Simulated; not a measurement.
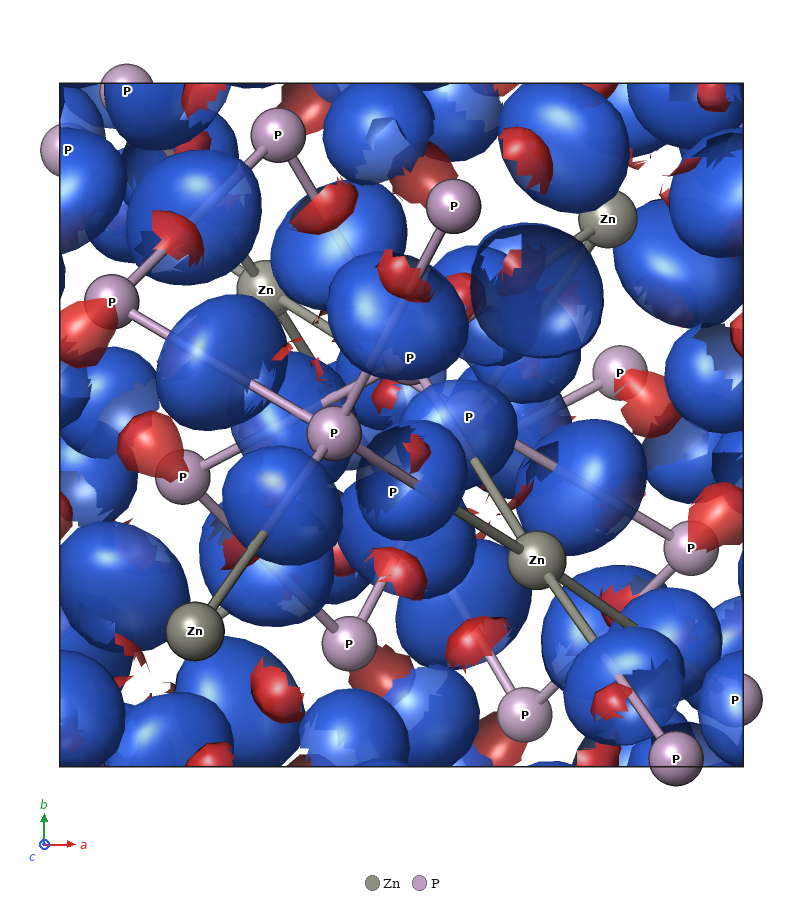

Figure. ZnP$_{4}$. Density of the crystal less the sum of free-atom densities: blue surfaces at +0.08 and red ones at −0.08 e/Å³, in the conventional cell seen along the c axis (the regions close to the nuclei are left out). Cores are masked to 0.8 Å (Zn) and 0.8 Å (P).

Space group P4_12_12. The cell comes from a database of computed structures, not from a measurement.

Level of theory: DFT r2SCAN, scalar-relativistic, plane waves, PAW.

The plotted fields are those of the smooth pseudo-waves, so they aren't physical inside the PAW spheres.

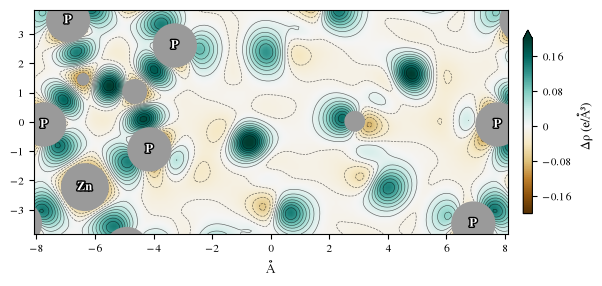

Also shown: a map on the (111) plane of the conventional cell, with grey discs over the atomic cores.

Q: Where does charge go when the atoms form this crystal?

A: P–P (2.19 Å): Δρ is +0.22 e/Å³ at the midpoint, where it peaks: a build-up of bond charge (this contact isn't in the plane drawn).
- P–Zn (2.54 Å): Δρ is +0.09 e/Å³ at the midpoint.
- Over the whole cell, outside the masked cores, the largest gain, 0.22 e/Å³, lies 1.1 Å from a phosphorus nucleus, and the largest loss lies at the edge of the masked core of P.
- In all about 0.25 e an atom is rearranged against the free atoms.
- Bader charges: Zn +0.77 and P −0.29 to −0.09 e.

Run time: 4.6 min on 4 threads of Arm Neoverse N1, with other jobs on the host, peak memory 2.5 GiB.
